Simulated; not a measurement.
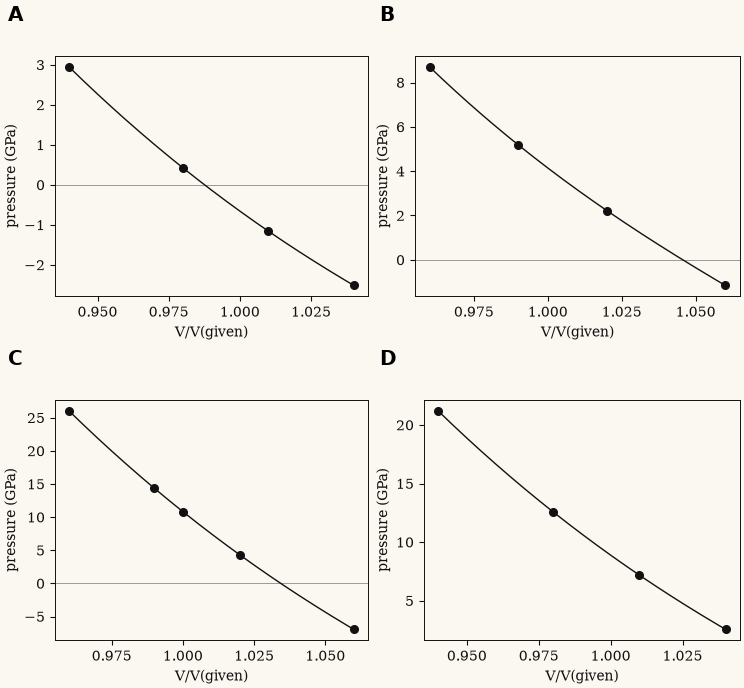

Each panel shows the pressure against V/V(given) for one of these solids: Mg₂Si, Fm-3m (No. 225), 21.7 Å³/atom; MoS₂, P6_3/mmc (No. 194), 17.7 Å³/atom; SiO₂, P4_2/mnm (No. 136), 7.8 Å³/atom; SnO, P4/nmm (No. 129), 17.5 Å³/atom.

How it was computed, with an electronic-structure code: periodic Kohn-Sham DFT of a crystal at fixed atoms, scaled to the stated factor times the given cell; pressure positive in compression, energy less spherical unpolarised free atoms. Level: PBE.

Match the panels to the solids.

Answer. A is Mg₂Si (pressure from −2.514 GPa to 2.947 GPa); B is SnO (pressure from −1.154 GPa to 8.703 GPa); C is SiO₂ (pressure from −6.9 GPa to 26.0 GPa); D is MoS₂ (pressure from 2.5 GPa to 21.2 GPa).

For Mg₂Si, limits of the calculation: small gap, it may come from the mesh.

For MoS₂, limits of the calculation: field gradient without spin-orbit coupling on heavy atoms; the volumes run don't bracket the minimum of the energy, so any equilibrium value is extrapolated; the atomic fractions, and in a volume scan the shape, are frozen while scaling, which makes layered, chain and framework solids too stiff.

For SiO₂, limits of the calculation: the atomic fractions, and in a volume scan the shape, are frozen while scaling, which makes layered, chain and framework solids too stiff.

For SnO, limits of the calculation: field gradient without spin-orbit coupling on heavy atoms; no gap: field gradients move with the k mesh; small gap, it may come from the mesh; the atomic fractions, and in a volume scan the shape, are frozen while scaling, which makes layered, chain and framework solids too stiff.

Cost: 17 timed runs behind this (inputs of 3 to 6 atoms) took 1.9 to 20 s of wall time each (median 7.4 s), on 1 to 2 threads of Intel Xeon 6975P-C (Granite Rapids) or Intel Xeon Platinum 8488C (Sapphire Rapids). Launch command of the longest: `dft run input.yaml --threads 1 --pin off --max-ram 4096MiB --backend cpu --events-out ev --progress --plain --runs-dir out`. The hosts were shared, and the program was a development build.
